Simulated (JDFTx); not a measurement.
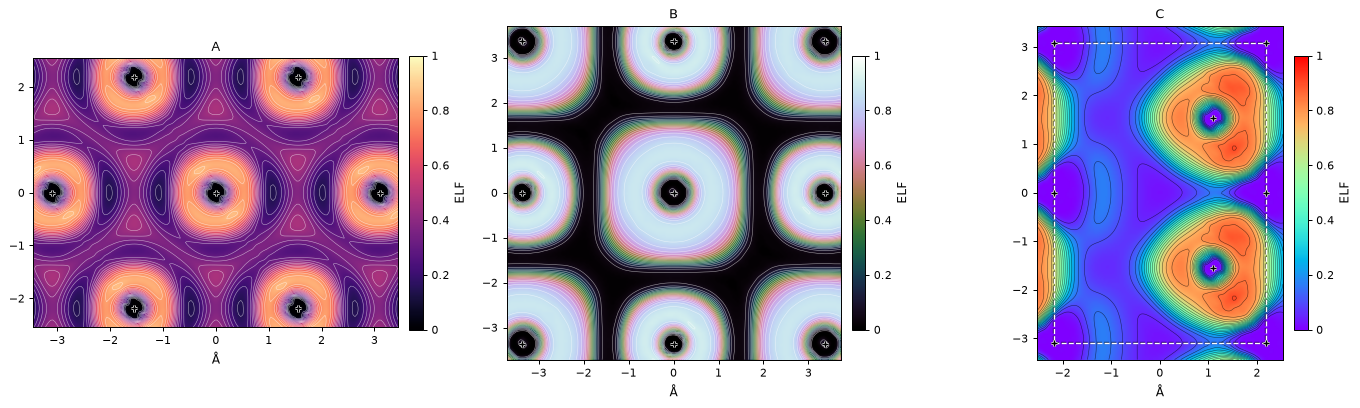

The ELF of 3 systems, each on a plane through atoms (crosses mark nuclei in the plane).

The calculation used Kohn-Sham DFT of a periodic cell, PBEsol, PseudoDojo-SR-PBEsol-0.4.1-standard in JDFTx.

System 1: AlN, the (011) plane of the conventional cell. Space group F-43m; a cell that goes back to a database of computed crystals (as listed there, or changed since), not necessarily the ambient phase.

```cif
data_structure
_symmetry_space_group_name_H-M 'P 1'
_symmetry_Int_Tables_number 1
_cell_length_a 4.3680
_cell_length_b 4.3680
_cell_length_c 4.3680
_cell_angle_alpha 90.000
_cell_angle_beta 90.000
_cell_angle_gamma 90.000
_cell_volume 83.34
loop_
_atom_site_label
_atom_site_type_symbol
_atom_site_fract_x
_atom_site_fract_y
_atom_site_fract_z
_atom_site_occupancy
Al1 Al 0.50000 0.50000 0.00000 1
Al2 Al 0.00000 0.50000 0.50000 1
Al3 Al 0.00000 0.00000 0.00000 1
Al4 Al 0.50000 0.00000 0.50000 1
N1 N 0.75000 0.75000 0.25000 1
N2 N 0.25000 0.75000 0.75000 1
N3 N 0.25000 0.25000 0.25000 1
N4 N 0.75000 0.25000 0.75000 1
```

System 2: W, the (11̄0) plane of the conventional cell. Space group Im-3m; computed pressure about 19 GPa in this cell.

```yaml
crystal:
  lattice:
    - [3.10009, 0.00000, 0.00000]
    - [0.00000, 3.10009, 0.00000]
    - [0.00000, 0.00000, 3.10009]
  atoms:
    - { symbol: W, position: [0.00000, 0.00000, 0.00000] }
    - { symbol: W, position: [0.50000, 0.50000, 0.50000] }
```

System 3: KBr, the (010) plane of the conventional cell. Space group Fm-3m.

> Which map belongs to which system?

Panel A is system 2, W: the plane holds W. W–W (2.68 Å): the ELF is about 0.35 at the midpoint. Panel B is system 3, KBr: the plane holds Br and K. K–Br (3.36 Å): the ELF is about 0.10 at the midpoint (a largely ionic contact). Panel C is system 1, AlN: the plane holds Al and N. Al–N (1.89 Å): the ELF peaks at about 0.90 in the valence shell of N, 0.7 Å from its nucleus, and is about 0.85 at the midpoint.

Time and hardware: 3 timed runs behind this needed 17 s to 2.2 min of wall time each, on one thread of AMD EPYC 9R45 (Zen 5) or Intel Xeon Platinum 8259CL (Skylake/Cascade Lake). Launch command of the longest: `jdftx -c 1 -i KBr.in -o KBr.out`. The hosts were shared with other jobs, which can slow a run.
